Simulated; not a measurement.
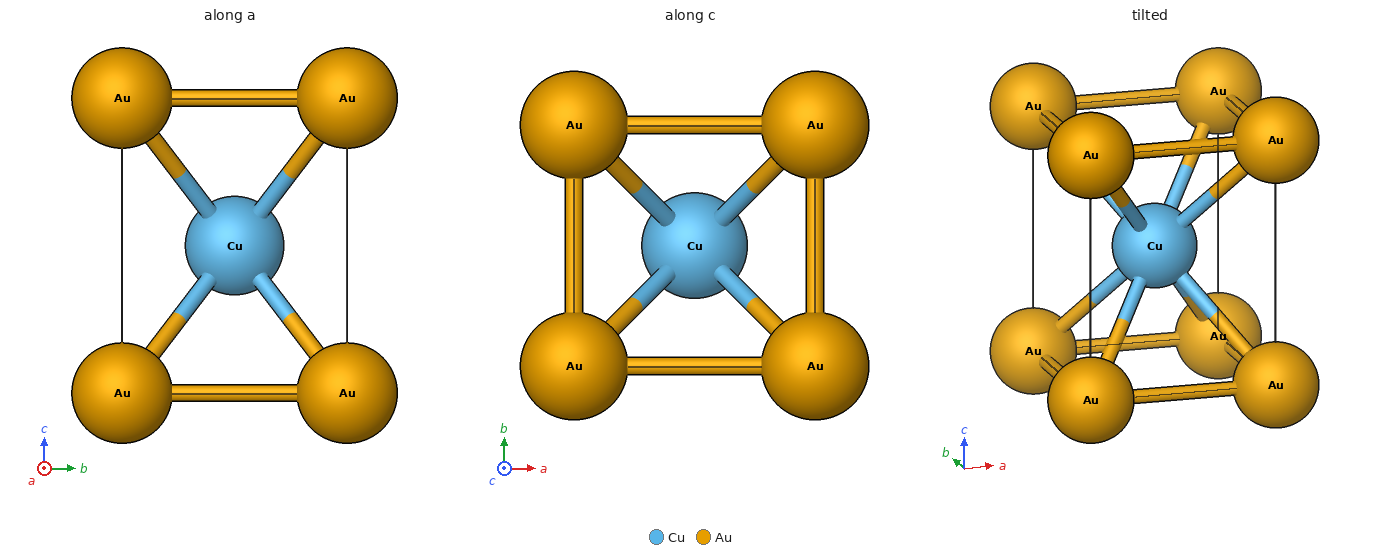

The image is a ball-and-stick drawing of a crystal, viewed along the a axis, along the c axis and slightly off an axis. One conventional unit cell is framed, with atoms on its boundary repeated.

Question: Determine the stoichiometry.

Answer: CuAu. The cell holds 1 Cu, 1 Au, counting shared atoms by their share.

Question: What is the Hermann-Mauguin symbol of the space group?

Answer: P4/mmm (No. 123), with Cu on 1d and Au on 1a.

Question: Describe the connectivity.

Answer: The bonds build a three-dimensional framework.

It goes back to a structure as deposited in the Crystallography Open Database. Earlier steps of the study may have refined or changed the cell and positions. It went into a calculation with the program.

At this level of theory the cell isn't at rest (compressed, at 123 GPa), so its distances can differ from those at equilibrium, the more so the softer the solid.

Time and hardware: the revPBE single point behind this (2 atoms in its input) took 5.2 s (wall time) on one thread (processor not recorded). Launch command: `dft run input.yaml --threads 1 --pin off --max-ram 1331MiB --backend cpu --events-out ev --progress --plain --runs-dir out`. The program was a development build.
